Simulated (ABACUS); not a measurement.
## Electronic-structure run, with input and output: MgS (part 2 of 2)

The same run, continued: MgS (Fm-3m, 2 atoms in the cell); Kohn-Sham DFT of a periodic cell, r2SCAN, SG15 ONCV 1.2 PBE, no spin polarisation (ABACUS 3.10.1); cutoff 1319.75 eV, 6×6×6 k-mesh, fermi-dirac of 0.05 eV. The structure derives from an entry of the Crystallography Open Database.

Geometry of the input (Å; fractional positions):
```
0.0000  2.6016  2.6016
2.6016  0.0000  2.6016
2.6016  2.6016  0.0000
S  0.5000  0.5000  0.5000
Mg 0.0000  0.0000  0.0000
```

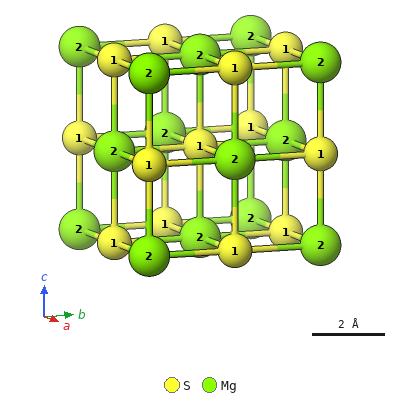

Fig. 1: The structure as given in the input (ball-and-stick view of the cell 4 times as large as that of the calculation, set on its symmetry axes, seen slightly off an axis; atoms are numbered from 1 in the order of the input). An atom can appear more than once, as a periodic image.

**Log, continued**
```
----------------------------------------------------------
 E_KohnSham     -129.4303810142      -1760.9906761042
 E_Harris       -130.6228429351      -1777.2149528763
 E_Fermi        0.5551440699         7.5531225616
----------------------------------------------------------

 PW ALGORITHM --------------- ION=   1  ELEC=   2--------------------------------

 Density error is 0.00498157697634
                          Error Threshold = 0.000711318539167
----------------------------------------------------------
     Energy           Rydberg                 eV
----------------------------------------------------------
 E_KohnSham     -129.4497804436      -1761.2546188824
 E_Harris       -129.6783482340      -1764.3644432109
 E_Fermi        0.6343627024         8.6309473507
----------------------------------------------------------

 PW ALGORITHM --------------- ION=   1  ELEC=   3--------------------------------

 Density error is 0.000877840328025
                          Error Threshold = 3.11348561021e-05
----------------------------------------------------------
     Energy           Rydberg                 eV
----------------------------------------------------------
 E_KohnSham     -129.4535363775      -1761.3057209841
 E_Harris       -129.5184799082      -1762.1893230500
 E_Fermi        0.6261572808         8.5193068625
----------------------------------------------------------

 PW ALGORITHM --------------- ION=   1  ELEC=   4--------------------------------

 Density error is 7.0844191789e-05
                          Error Threshold = 5.48650205015e-06
----------------------------------------------------------
     Energy           Rydberg                 eV
----------------------------------------------------------
 E_KohnSham     -129.4538644323      -1761.3101843988
 E_Harris       -129.4215021451      -1760.8698728922
 E_Fermi        0.6243329436         8.4944854815
----------------------------------------------------------

 PW ALGORITHM --------------- ION=   1  ELEC=   5--------------------------------

 Density error is 7.34667576179e-07
                          Error Threshold = 4.42776198681e-07
----------------------------------------------------------
     Energy           Rydberg                 eV
----------------------------------------------------------
 E_KohnSham     -129.4538837037      -1761.3104465990
 E_Harris       -129.4526028590      -1761.2930198128
 E_Fermi        0.6252374759         8.5067922761
----------------------------------------------------------

 PW ALGORITHM --------------- ION=   1  ELEC=   6--------------------------------

 Density error is 1.54032572383e-07
                          Error Threshold = 4.59167235112e-09
----------------------------------------------------------
     Energy           Rydberg                 eV
----------------------------------------------------------
 E_KohnSham     -129.4538841978      -1761.3104533228
 E_Harris       -129.4523114384      -1761.2890548328
 E_Fermi        0.6253019396         8.5076693486
----------------------------------------------------------

 PW ALGORITHM --------------- ION=   1  ELEC=   7--------------------------------

 Density error is 2.75752268378e-10
                          Error Threshold = 9.62703577395e-10
----------------------------------------------------------
     Energy           Rydberg                 eV
----------------------------------------------------------
 E_KohnSham     -129.4538842381      -1761.3104538705
 E_KS(sigma->0) -129.4538842381      -1761.3104538705
 E_Harris       -129.4538728488      -1761.3102989118
 E_band         -25.2922758796       -344.1190673506
 E_one_elec     -68.1877889570       -927.7424638367
 E_Hartree      34.1651002722        464.8400364430
 E_xc           -18.7177190272       -254.6676323332
 E_Ewald        -76.7134765261       -1043.7403941436
 E_entropy(-TS) -0.0000000000        -0.0000000000
 E_descf        0.0000000000         0.0000000000
 E_exx          0.0000000000         0.0000000000
 E_Fermi        0.6253456365         8.5082638762
----------------------------------------------------------

 charge density convergence is achieved
 final etot is -1761.3104539 eV
 EFERMI = 8.5082638762 eV

 STATE ENERGY(eV) AND OCCUPATIONS    NSPIN == 1
 1/4 kpoint (Cartesian) = 0.0000 0.0000 0.0000 (3839 pws)
       1       -71.2915     0.00925926
       2       -36.1066     0.00925926
       3       -36.1066     0.00925926
       4       -36.1066     0.00925926
       5       -6.73284     0.00925926
       6        6.52472     0.00925926
       7        6.52472     0.00925926
       8        6.52472     0.00925926
       9        11.0709    5.10492e-25
      10        15.1149    3.81926e-60
      11        15.1149    3.81926e-60
      12        15.1149    3.81926e-60
      13        17.5706    1.78536e-81
      14        17.5706    1.78536e-81
      15        20.0353        0.00000
      16        21.1379        0.00000
      17        21.1379        0.00000
      18        21.1379        0.00000

 2/4 kpoint (Cartesian) = 0.032031 0.032031 0.032031 (3801 pws)
       1       -71.2913      0.0740741
       2       -36.1083      0.0740741
       3       -36.1068      0.0740741
       4       -36.1068      0.0740741
       5       -6.46323      0.0740741
       6        4.92240      0.0740741
       7        6.34604      0.0740741
       8        6.34604      0.0740741
       9        12.1283    2.66888e-33
      10        14.8853    3.01583e-57
      11        15.4283    5.79873e-62
      12        15.4283    5.79873e-62
      13        16.9555    3.14535e-75
      14        16.9555    3.14535e-75
      15        20.2312        0.00000
      16        22.5507        0.00000
      17        23.2201        0.00000
      18        23.2201        0.00000

 3/4 kpoint (Cartesian) = 0.064062 0.064062 0.064062 (3831 pws)
       1       -71.2912      0.0740741
       2       -36.1116      0.0740741
       3       -36.1072      0.0740741
       4       -36.1072      0.0740741
       5       -5.81779      0.0740741
       6        2.66422      0.0740741
       7        6.03422      0.0740741
       8        6.03422      0.0740741
       9        12.0175    2.44826e-32
      10        14.6272    5.26738e-55
      11        14.6272    5.26738e-55
      12        16.8626    2.01655e-74
      13        18.8568        0.00000
      14        18.8568        0.00000
      15        19.2168        0.00000
      16        26.7003        0.00000
      17        26.7003        0.00000
      18        27.3685        0.00000

 4/4 kpoint (Cartesian) = 0.096093 0.096093 0.096093 (3828 pws)
       1       -71.2911      0.0370370
       2       -36.1132      0.0370370
       3       -36.1074      0.0370370
       4       -36.1074      0.0370370
       5       -5.41116      0.0370370
       6        1.65378      0.0370370
       7        5.89588      0.0370370
       8        5.89588      0.0370370
       9        11.7618    2.03415e-30
      10        14.1995    1.36433e-51
      11        14.1995    1.36433e-51
      12        17.8423    3.11880e-83
      13        19.7319        0.00000
      14        21.7322        0.00000
      15        21.7322        0.00000
      16        23.2387        0.00000
      17        23.2387        0.00000
      18        24.9117        0.00000

------------------------------------------------------------------------------------------
 TOTAL-FORCE (eV/Angstrom)
------------------------------------------------------------------------------------------
                        S1         0.0000000000         0.0000000000         0.0000000000
                       Mg1         0.0000000000         0.0000000000         0.0000000000
------------------------------------------------------------------------------------------

----------------------------------------------------------------
 TOTAL-STRESS (KBAR)
----------------------------------------------------------------
         0.2591002226         0.0000000000         0.0000000000
         0.0000000000         0.2591002226         0.0000000000
         0.0000000000         0.0000000000         0.2591002226
----------------------------------------------------------------
 TOTAL-PRESSURE: 0.259100 KBAR

 --------------------------------------------
 !FINAL_ETOT_IS -1761.3104538705176765 eV
 --------------------------------------------
```

**Standard output**
```
ABACUS v3.10.1

               Atomic-orbital Based Ab-initio Computation at UStc

 dft_functional readin is: MGGA_X_R2SCAN+MGGA_C_R2SCAN
 dft_functional in pseudopot file is: PBE
 Please make sure this is what you need
 dft_functional readin is: MGGA_X_R2SCAN+MGGA_C_R2SCAN
 dft_functional in pseudopot file is: PBE
 Please make sure this is what you need

%%%%%%%%%%%%%%%%%%%%%%%%%%%%%%%%%%%%%%%%%%%%%%%%%%%%%%%%%%%%%%%%%%%%%%%%%%%%%%%%%%%%%%%%%%%%%%%%%%%%%%%%%
 Warning: the number of valence electrons in pseudopotential > 2 for Mg: [Ne] 3s2
 Pseudopotentials with additional electrons can yield (more) accurate outcomes, but may be less efficient.
 If you're confident that your chosen pseudopotential is appropriate, you can safely ignore this warning.
%%%%%%%%%%%%%%%%%%%%%%%%%%%%%%%%%%%%%%%%%%%%%%%%%%%%%%%%%%%%%%%%%%%%%%%%%%%%%%%%%%%%%%%%%%%%%%%%%%%%%%%%%

 UNIFORM GRID DIM        : 45 * 45 * 45
 UNIFORM GRID DIM(BIG)   : 45 * 45 * 45
func,idMGGA_X_R2SCAN 497
func,idMGGA_C_R2SCAN 498
 ---------------------------------------------------------
 Self-consistent calculations for electrons
 ---------------------------------------------------------
 SPIN    KPOINTS         PROCESSORS  THREADS
 1       16              4           4
 ---------------------------------------------------------
 Use plane wave basis
 ---------------------------------------------------------
 ELEMENT NATOM       XC
 S       1
 Mg      1
 ---------------------------------------------------------
 Initial plane wave basis and FFT box
 ---------------------------------------------------------
 -------------------------------------------
 SELF-CONSISTENT :
 -------------------------------------------
 START CHARGE      : atomic
 ITER       ETOT/eV          EDIFF/eV         DRHO         DKIN
 DA1     -1.76099068e+03   0.00000000e+00   1.1381e-01   5.3722e-01
 DA2     -1.76125462e+03  -2.63942778e-01   4.9816e-03   1.7014e-01
 DA3     -1.76130572e+03  -5.11021017e-02   8.7784e-04   2.9734e-02
 DA4     -1.76131018e+03  -4.46341474e-03   7.0844e-05   3.0310e-03
 DA5     -1.76131045e+03  -2.62200169e-04   7.3467e-07   1.4051e-03
 DA6     -1.76131045e+03  -6.72375626e-06   1.5403e-07   1.0636e-04
 DA7     -1.76131045e+03  -5.47756577e-07   2.7575e-10   5.9835e-05
----------------------------------------------------------------
 TOTAL-STRESS (KBAR)
----------------------------------------------------------------
         0.2591002226         0.0000000000         0.0000000000
         0.0000000000         0.2591002226         0.0000000000
         0.0000000000         0.0000000000         0.2591002226
----------------------------------------------------------------
 TOTAL-PRESSURE: 0.259100 KBAR
```

**Key numbers**

```tsv
quantity	value
outcome	converged
space group (tolerance 0.01 Å)	Fm-3m (225)
electrons treated	16
free energy	−1761.3105 eV
Fermi energy	8.508 eV
gap on the k-point mesh	3.53 eV
pressure	0.03 GPa
largest force (length of the vector)	under 0.001 eV/Å
```

Hardware used: 4 MPI ranks of Intel Xeon Platinum 8259CL (Skylake/Cascade Lake). The host was shared with other jobs.
